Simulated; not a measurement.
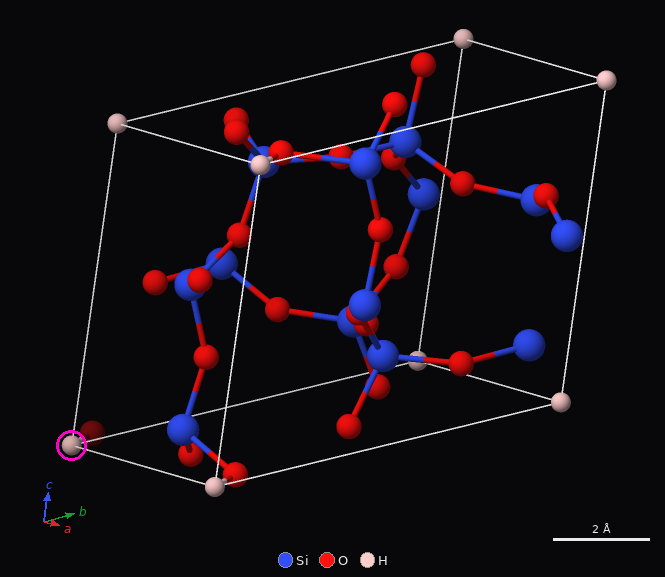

A ball-and-stick rendering, viewed slightly off an axis. Atoms at the boundary of the simulation cell (the box) are drawn once for each face, edge or corner they touch. The neighbours of the ringed atom that lie outside the box are added in fainter colours.

The box has a = 7.45 Å, b = 7.45 Å, c = 7.45 Å, α = 71.36°, β = 71.36°, γ = 71.36°.

The composition is Si9HO18.

> Give the coordination environment of Si.

Each Si has four O in a distorted tetrahedral arrangement at about 1.6 to 1.8 Å.

> Look at the ringed atom: what is it and what does it bond to?

It is the only hydrogen atom in the cell, bonded to one O at about 1.0 Å.

> What extended units do the bonds make?

The bonds build a three-dimensional framework.

The starting point was a structure listed in the Materials Project, repeated into a supercell with a point defect put in. The atoms were relaxed in a fixed cell with DFT PBE, scalar-relativistic, plane waves, PAW.

Cost: the PBE relaxation behind this (28 atoms in its input) took 74 s of wall time on 4 threads of Intel Xeon Platinum 8375C (Ice Lake), with a peak memory of 1 GiB. The host was shared, and the program was a development build.
